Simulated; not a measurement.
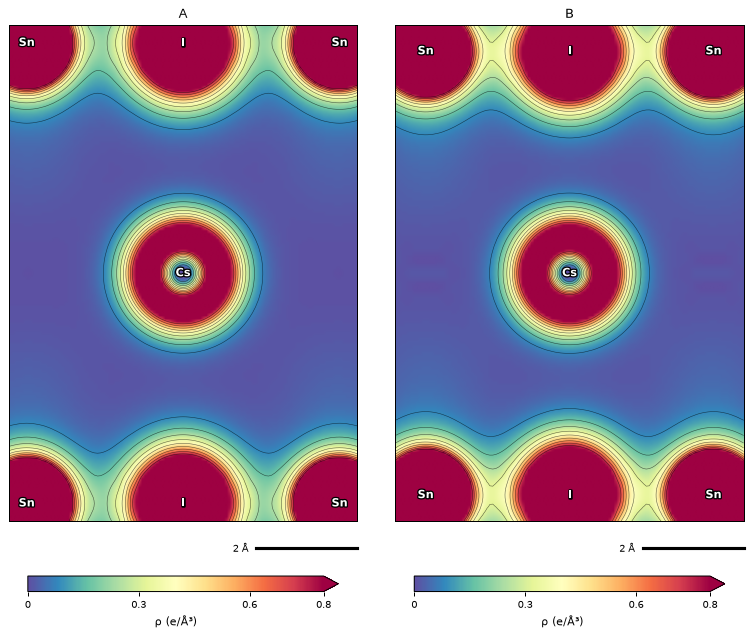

CsSnI3. The valence charge density (pseudo) of two cells that differ in size and shape, on the (011̄) plane of each (indices in the axes of the calculation cell), at one length scale and on one colour scale; one has 43.7 and the other 51.6 Å³ an atom.

Space group P4/mmm.

These are results of an electronic-structure code, DFT PBEsol, scalar-relativistic, plane waves, PAW, not measurements.

The density is the valence pseudo-density of a PAW calculation; it isn't the true density close to the nuclei.

The larger cell:

```
Cs Sn I
1.0
     6.20570    0.00000    0.00000
     0.00000    6.20570    0.00000
     0.00000    0.00000    6.70216
Cs Sn I
1 1 3
Direct
  0.00000 0.00000 0.00000
  0.50000 0.50000 0.50000
  0.00000 0.50000 0.50000
  0.50000 0.00000 0.50000
  0.50000 0.50000 0.00000
```

The smaller cell: a = 5.709 Å, b = 5.709 Å, c = 6.702 Å, α = 90.00°, β = 90.00°, γ = 90.00°.

Q: Which panel shows the smaller cell, and what does the compression change?

A: Panel B is the smaller cell, by 15 % in volume. From the larger cell to the smaller, one Cs–I contact goes from 4.57 to 4.40 Å, and the density at its midpoint from 0.02 to 0.02 e/Å³; Sn–I goes from 3.10 to 2.85 Å, and the density at its midpoint from 0.23 to 0.35 e/Å³; the pressure goes from −1.4 to 2.3 GPa; the Kohn–Sham gap goes from 0.26 eV to metallic.

Run times: of two timed runs behind this (PBEsol single point; inputs of 5 atoms), the shorter took 25 s of wall time and the longer 34 s, on one thread of Arm Neoverse V2. Launch command: `dft run input.yaml --threads 1 --pin off --max-ram 2560MiB --backend cpu --events-out ev --progress --plain --runs-dir out`. The hosts were shared, and the program was a development build.
